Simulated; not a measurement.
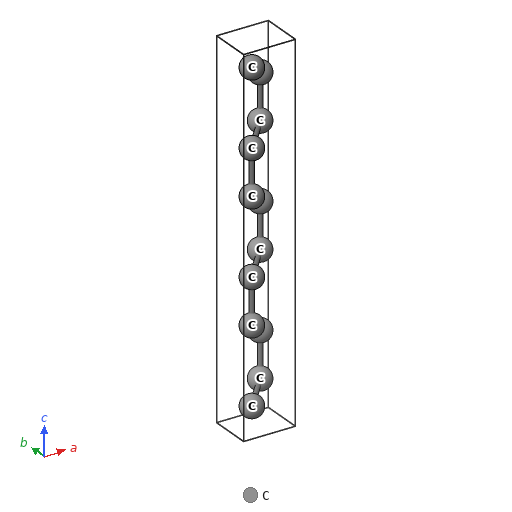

System: C, space group P6_3/mmc (No. 194). The picture shows the cell.

Starting cell:
```xyz
12
Lattice="-2.5116 0.0000 0.0000 -1.2558 -2.1751 0.0000 0.0000 0.0000 12.5411" Properties=species:S:1:pos:R:3 pbc="T T T"
C    -1.2558   -0.7250   11.7580
C    -1.2558   -0.7250    3.3973
C    -1.2558   -0.7250    7.5777
C    -2.5116   -1.4501    1.3071
C    -2.5116   -1.4501    5.4875
C    -2.5116   -1.4501    9.6678
C    -1.2558   -0.7250    0.7826
C    -1.2558   -0.7250    4.9630
C    -1.2558   -0.7250    9.1434
C    -2.5116   -1.4501    2.8728
C    -2.5116   -1.4501    7.0532
C    -2.5116   -1.4501   11.2335
```

Method: rigid slide of a crystal across a plane by tilting cell vector c, one fault a cell, unrelaxed, by plane-wave density functional theory with PAW datasets, free energies less that of the undisturbed cell; scalar-relativistic. Level: PBE, no spin polarisation.

- wave cutoff: 420 eV
- k mesh: 10×10×2
- occupations: Gaussian
- smearing width: 0.05 eV
- k shift: (0, 0, 0) (mesh steps)
- start: relaxed
- height of the cut: 0 (fraction of cell vector c)
- slip vector: (1, 0) (multiples of cell vectors a and b)

The points at slip 0.6, 0.7, 0.8 and 0.9 follow from computed ones by symmetry.

Describe the result: the fault energy, shear traction and gap on the k mesh against slip. The slip takes the values 0.0, 0.1, 0.2, 0.3, 0.4, 0.5, 0.6, 0.7, 0.8, 0.9.

The highest fault energy among the points, a lower bound to the barrier to rigid slip along this vector, is 12300 mJ/m² at slip 0.5; no local minimum, hence no metastable fault, shows among the points. The shear traction goes from 0 GPa at slip 0.0 to −55 GPa at 0.9, not monotonically, with a high of 146 GPa at 0.4 and a low of −146 GPa at 0.6. The gap on the k mesh is zero at slip 0.5 and open elsewhere, at most 3.564 eV at 0.0. The spacing at cut is 1.57 Å.

```csv
slip (fraction of the slip vector),fault energy (mJ/m²),shear traction (GPa),gap on the k mesh (eV)
0.0,0.0,0,3.564
0.1,688.0,55,3.510
0.2,2735.2,107,3.273
0.3,5954.5,145,2.487
0.4,9728.2,146,1.026
0.5,12255.4,0,0.000
0.6,9728.2,-146,1.026
0.7,5954.5,-145,2.487
0.8,2735.2,-107,3.273
0.9,688.0,-55,3.510
```

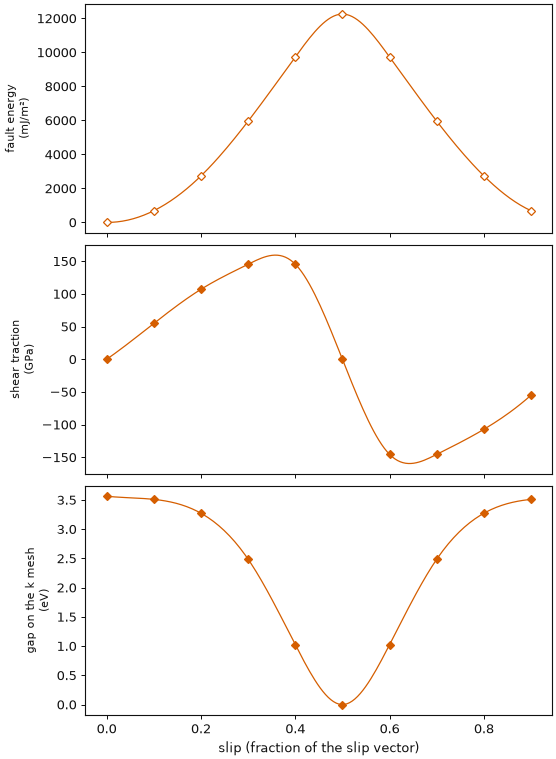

Limits of the calculation: gap closes along the scan on a mesh chosen for the insulator.

Cost: 6 of the runs behind this (PBE single point; inputs of 12 atoms) took 1.7 to 8 s of wall time each (median 5.2 s), on 2 threads of Arm Neoverse V2. Launch command: `dft run input.yaml --threads 2 --pin off --max-ram 5120MiB --backend cpu --events-out ev --progress --plain --runs-dir out`. The hosts were shared with other jobs. The program was a development build.
